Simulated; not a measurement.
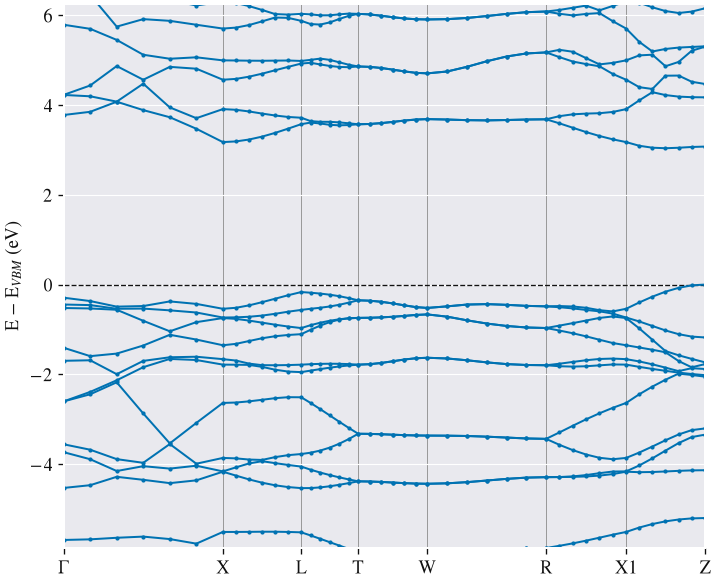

Band structure. Energies are counted from the top of the valence band. The path runs straight from each named point to the next. The path has few k points, so lines between them are rough.

Structure: SiS₂, space group Ibam, 6 atoms in the primitive cell; a = 6.18 Å, b = 6.18 Å, c = 6.18 Å, α = 126.51°, β = 78.94°, γ = 126.64°.

Computed with an electronic-structure code: PBE, all-electron LAPW, no spin polarisation, no spin-orbit coupling, 7×7×7 k mesh, Fermi-Dirac smearing of 0.05 eV.

Q: Is there a gap? Give its size, its kind and where the band edges lie.

A: The material is gapped. The gap along this path is 3.04 eV, from the valence-band top at Z to the conduction-band bottom between X1 and Z; the smallest direct gap, at Z, is only slightly larger at 3.08 eV. Points of the k mesh that the path doesn't sample narrow it to 2.77 eV. At Z the lowest conduction band lies only 0.04 eV higher.

Q: How much do the top valence band and the lowest conduction band disperse along the path?

A: The top valence band spans 0.6 eV and the lowest conduction band 1.0 eV.

Q: How many bands meet at the valence-band top?

A: The top valence level at Z is a single band, not degenerate (spin aside).

Q: What are the direct gaps at X, W and L?

A: The direct gaps are 3.72 eV at X, 4.21 eV at W and 3.74 eV at L.

LDA, GGA and most meta-GGA functionals understate gaps. In reduced coordinates of the cell that was run, X is (0.335, 0.335, −0.335), L is (0.5, 0.17, −0.5), T is (0.5, 0, −0.5), W is (0.25, 0.25, −0.75), R is (0, 0.5, −0.5), X1 is (−0.335, 0.665, −0.665) and Z is (−0.5, 0.5, −0.5).

Run time: a run of the PBE band structure behind this (6 atoms in its input) took 77 s (wall time) on 4 threads of Intel Xeon at 2.5 GHz (Skylake/Cascade Lake), with a peak memory of 0.81 GiB. The command was `dft run input.yaml --threads 4 --pin off --max-ram 12288MiB --backend cpu --events-out ev --progress --plain --runs-dir out`. The host was shared, and the program was a development build.
